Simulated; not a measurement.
System: Y.

How it was computed, with an electronic-structure code: structures of one element relaxed from several starts, energies per atom over the lowest found; plane waves with PAW datasets, scalar-relativistic, 0 K, zero pressure, differences under 4 meV/atom not resolved, mostly without spin and no moment found where it was tried; k meshes differ from cell to cell, which blurs steps of a few meV. Level: PBE.

wave cutoff 420 eV.

The lowest cell of each common structure type is shown, the nine lowest types at most, among those that were run; symmetric cells are held by their symmetry and may be saddle points.

What does the calculation give for the energies of relaxed structures above the lowest found? The cases: simple hexagonal; beta-tin; 9R (Sm type); omega; A15; hcp; bcc; fcc; dhcp.

Hcp and 9R (Sm type) lie lowest, within the 4 meV/atom that isn't resolved; among the types shown, next comes dhcp, from 9.2 meV/atom up. In rising order: hcp (0.0) and 9R (Sm type) (3.4), within 4 of each other; dhcp (9.2); fcc (26.4); omega (64.8); bcc (123.8); A15 (257.8); simple hexagonal (457.2) and beta-tin (457.8), within 4 of each other, in meV/atom.

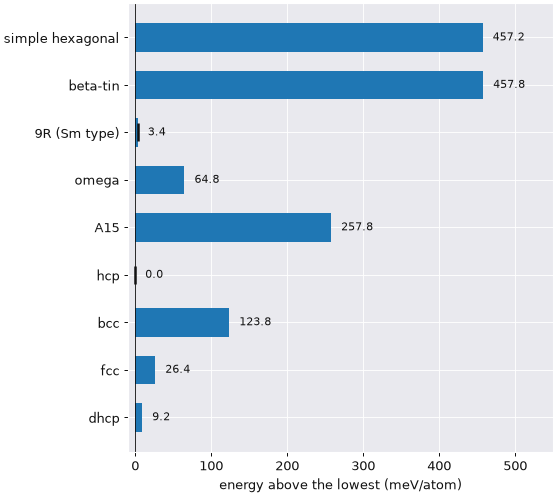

Limits of the calculation: lowest is a tie; the lowest cell of this level need not be the phase observed; 9 cells of other types, from 12 meV/atom up, lie in this range and aren't shown.

Time and hardware: 22 of the runs behind this (PBE cell relaxation) needed 1.2 s to 3.6 min of wall time each (median 66 s), on 1 to 4 threads of Intel Xeon 6975P-C (Granite Rapids), where recorded. Some hosts were shared, and the program was a development build.
